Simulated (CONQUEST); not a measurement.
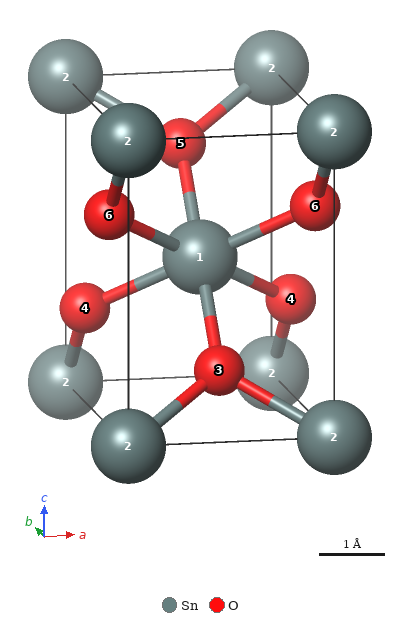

*The structure as given in the input (ball-and-stick view of the cell of the calculation, seen slightly off an axis; atoms are numbered from 1 in the order of the input). An atom can appear more than once, as a periodic image.*

Near neighbours in the periodic cell (some may lie outside the picture): Sn has 6 O at 2.09 to 2.10 Å; O has 3 Sn at 2.09 to 2.10 Å.

**Single-point calculation at one volume of an equation of state, with input and output: SnO2**

The run: single-point calculation at one volume of an equation of state of SnO2 (P4₂/mnm, 6 atoms in the cell). Method and program: Kohn-Sham DFT of a periodic cell, PBEsol, PseudoDojo NC PBEsol, no spin polarisation (CONQUEST 1.3).

The structure derives from an entry of the Crystallography Open Database. It belongs to a series of runs on one base structure; here: volume scaled by 1.06.

Output:
```
Simulation cell dimensions:     6.1397 a0 x     9.1291 a0 x     9.1291 a0

      Atomic coordinates (a0)
         Atom         X         Y         Z  Species
            1    3.0699    4.5646    4.5646        1
            2    0.0000    0.0000    0.0000        1
            3    3.0699    1.7610    1.7610        2
            4    0.0000    6.3256    2.8036        2
            5    3.0699    7.3681    7.3681        2
            6    0.0000    2.8036    6.3256        2

         Monkhorst-Pack mesh:   8 x   6 x   6 gamma-centred
        This calculation includes non-local pseudopotentials,
         with a maximum core radius of      7.49378415

    Job title: SnO2
    Job to be run: static calculation

    Ground state search:
      Support functions represented with PAO basis
      1:1 PAO to SF mapping
      Non-spin-polarised electrons
      Solving for the K matrix using diagonalisation
      Using Fermi-Dirac smearing

    Integration grid size:     36 x   60 x   60

    Integration grid spacing:  0.171 a0 x 0.152 a0 x 0.152 a0

    Number of species:  2
    --------------------------------------------------------
    |   #  mass (au)  Charge (e)  SF Rad (a0)  NSF  Label  |
    --------------------------------------------------------
    |   1    118.710      14.000        7.675   18  Sn     |
    |   2     16.000       6.000        5.116   13  O      |
    --------------------------------------------------------
          SCF tolerance:                 0.00000100
          SCF iterations:               100

    LibXC version:  6. 2. 2
    Using the GGA functional Perdew, Burke & Ernzerhof SOL
    Using the GGA functional Perdew, Burke & Ernzerhof SOL

           radial cut-off to be used is taken to be max PAO cut-off radius for this species:    7.493784

           greatest ang. mom. for making density from PAOs:  2

           radial cut-off to be used is taken to be max PAO cut-off radius for this species:    4.856058

           greatest ang. mom. for making density from PAOs:  2
    Minimum blocs/proc is     2025. Maximum blocs/proc is     2025
    set_atom_dens: In set_atomic_density, electrons :      52.000000000000
 matrix_size & matrix_size_padH =           88          88

    Screened ion int: energy:    -170.578678003390 Ha

    new_SC_potl: Starting.  Tolerance:  0.10000E-05

    PulayMixSC: Starting Pulay mixing, A_up =  0.500 A_dn =  0.500
    PulayMixSC: Spin non-polarised calculation.
          Harris-Foulkes Energy            :      -223.360480639490390 Ha
          (TS=0 as O(N) or entropic contribution is negligible)
          DFT Total Energy                 :      -222.860720282524142 Ha
          Total number of electrons        :        52.000000000002061
    PulayMixSC: Pulay iteration     1 residual:              0.64747E-02
          Harris-Foulkes Energy            :      -223.200399881149821 Ha
          GroundState Energy (E-(1/2)TS)   :      -223.200419197047580 Ha
          Free Energy (E-TS)               :      -223.200438512945340 Ha
          DFT Total Energy                 :      -223.109428405639676 Ha
          Total number of electrons        :        52.000015025624613
    PulayMixSC: Pulay iteration     2 residual:              0.38650E-02
          Harris-Foulkes Energy            :      -223.168494583183076 Ha
          GroundState Energy (E-(1/2)TS)   :      -223.168496092218959 Ha
          Free Energy (E-TS)               :      -223.168497601254870 Ha
          DFT Total Energy                 :      -223.166258938033280 Ha
          Total number of electrons        :        52.000021869566218
    PulayMixSC: Pulay iteration     3 residual:              0.10800E-02
          Harris-Foulkes Energy            :      -223.166783737945025 Ha
          GroundState Energy (E-(1/2)TS)   :      -223.166788769153186 Ha
          Free Energy (E-TS)               :      -223.166793800361347 Ha
          DFT Total Energy                 :      -223.166679882046083 Ha
          Total number of electrons        :        52.000037169896686
    PulayMixSC: Pulay iteration     4 residual:              0.77719E-04
          Harris-Foulkes Energy            :      -223.166719217245770 Ha
          GroundState Energy (E-(1/2)TS)   :      -223.166722817648690 Ha
          Free Energy (E-TS)               :      -223.166726418051638 Ha
          DFT Total Energy                 :      -223.166713676442953 Ha
          Total number of electrons        :        52.000034295784040
    PulayMixSC: Pulay iteration     5 residual:              0.28391E-04
          Harris-Foulkes Energy            :      -223.166717081399582 Ha
          GroundState Energy (E-(1/2)TS)   :      -223.166721030637945 Ha
          Free Energy (E-TS)               :      -223.166724979876335 Ha
          DFT Total Energy                 :      -223.166715767610100 Ha
          Total number of electrons        :        52.000036043092919
    PulayMixSC: Pulay iteration     6 residual:              0.11557E-04
          Harris-Foulkes Energy            :      -223.166716760640384 Ha
          GroundState Energy (E-(1/2)TS)   :      -223.166720582196518 Ha
          Free Energy (E-TS)               :      -223.166724403752653 Ha
          DFT Total Energy                 :      -223.166716759597307 Ha
          Total number of electrons        :        52.000036325300805
    PulayMixSC: Pulay iteration     7 residual:              0.55296E-06
    PulayMixSC: Reached SCF tolerance of  0.55296E-06 after      7 iterations
      | Number of electrons      =        52.000036
      |* band energy as 2Tr[K.H] =       -36.116371527991966 Ha
      |  screened ion-ion energy =      -170.578678003390252 Ha
      |  Ha correction           =        -0.025465956525710 Ha
      |  XC correction           =       -16.446181019845358 Ha
      | GS Energy as E-(1/2)TS   =      -223.166720582196518 Ha
      | Free Energy as E-TS      =      -223.166724403752653 Ha
      |* Harris-Foulkes energy   =      -223.166716760640384 Ha
      |* DFT total energy        =      -223.166716759597307 Ha
      |  estimated accuracy      =        -0.000000001043077 Ha

    force: Forces on atoms (Ha/a0)
    force:  Atom   X              Y              Z
    force:     1  -0.0000000000  -0.0000000000  -0.0000000000
    force:     2   0.0000000000  -0.0000000000   0.0000000000
    force:     3   0.0000000000  -0.0005270492  -0.0005270492
    force:     4  -0.0000000000  -0.0005270492   0.0005270492
    force:     5   0.0000000000   0.0005270492   0.0005270492
    force:     6  -0.0000000000   0.0005270492  -0.0005270492

    force: Maximum force :        0.00052705(Ha/a0) on atom         5 in z direction
    force: Force Residual:        0.00060858 Ha/a0
    force: Total stress:         -0.52383244     0.00000000     0.00000000 GPa
                             0.00000000     1.69034785     0.00000000
                             0.00000000     0.00000000     1.69034785
    force: Average pressure:     -0.95228775 GPa

    force: Finished force
    get_E_and_F: Change in energy during last step of electronic optimisation:  0.32076E-06

    BIBLIOGRAPHY: Please consider citing the following references in the conquest.bib file

    CONQUEST:         Bowler2002pt, Miyazaki2004, Nakata2020
    Basis:            Bowler2019
    DM:               Bowler:2006xr
    Pseudopotentials: Hamann2013, Bowler2019
    XC references from LibXC:
```

This output came from the following input.

Input:
```
IO.Title SnO2
IO.Coordinates coords.dat
IO.FractionalAtomicCoords T
IO.Iprint 2
IO.Iprint_init 1
General.NumberOfSpecies 2
General.PseudopotentialType hamann
AtomMove.TypeOfRun static
AtomMove.FullStress T
Grid.PointsAlongX 36
Grid.PointsAlongY 60
Grid.PointsAlongZ 60
DM.SolutionMethod diagon
Diag.MPMesh T
Diag.GammaCentred T
Diag.MPMeshX 8
Diag.MPMeshY 6
Diag.MPMeshZ 6
Diag.kT 0.00183747
minE.SCTolerance 1e-6
SC.MaxIters 100
IO.AtomChargeOutput T
%block ChemicalSpeciesLabel
1 118.710 Sn
2 16.000 O
%endblock
```

Run as:
```bash
OMP_NUM_THREADS=1 Conquest
```

Key numbers:

| quantity | value |
| --- | --- |
| outcome | converged |
| space group (tolerance 0.01 Å) | P4₂/mnm (136) |
| electrons treated | 52 |
| free energy | −6072.6759 eV |
| gap on the k-point mesh | 0.30 eV |
| pressure | −0.95 GPa |
| largest force (length of the vector) | 0.038 eV/Å |
| hardware | 1 thread of Intel Xeon @ 2.50GHz (Skylake/Cascade Lake), 189 GiB of memory available, shared host |
| wall time | 5.6 min |
| peak memory | 0.99 GiB |
